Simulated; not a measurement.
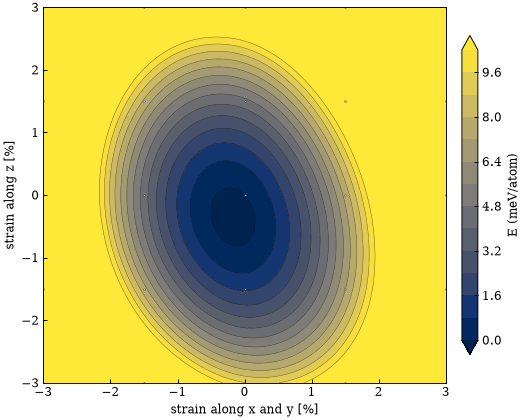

Si (P6/mmm, No. 191; 1 atom in the cell). The cell is strained homogeneously, by one strain along x and y and another along z, with fractional coordinates fixed (x along [1 0 0], z along [0 0 1] of the conventional cell). First axis: strain along x and y. Second axis: strain along z. The scan uses a 5 × 5 grid. Energies: meV/atom, counted from the lowest grid point. The reference cell is the one listed in the database, not relaxed at this level. The calculation used an electronic-structure code, DFT LDA, scalar-relativistic, plane waves, PAW. Settings: cutoff 420 eV, k-mesh 24×24×20 in the order of the run's cell vectors, gaussian smearing 0.15 eV, no spin polarisation.

The picture shows filled contours, dots at the grid points, one colour for all values above the top of the scale. Between grid points the surface is interpolated.

Estimate the clamped-ion elastic constants that this map fixes.

Answer. With the cell volume of 14.7 Å³, the curvatures of the interpolated surface at its minimum give C₁₁ + C₂₂ + 2C₁₂ ≈ 590 GPa, C₃₃ ≈ 300 GPa and C₁₃ + C₂₃ ≈ 76 GPa (clamped ions, Cartesian axes of the cell). A stretch of 1 % along z with free sides (kept equal in x and y) would change the in-plane lengths by about −0.13 %.
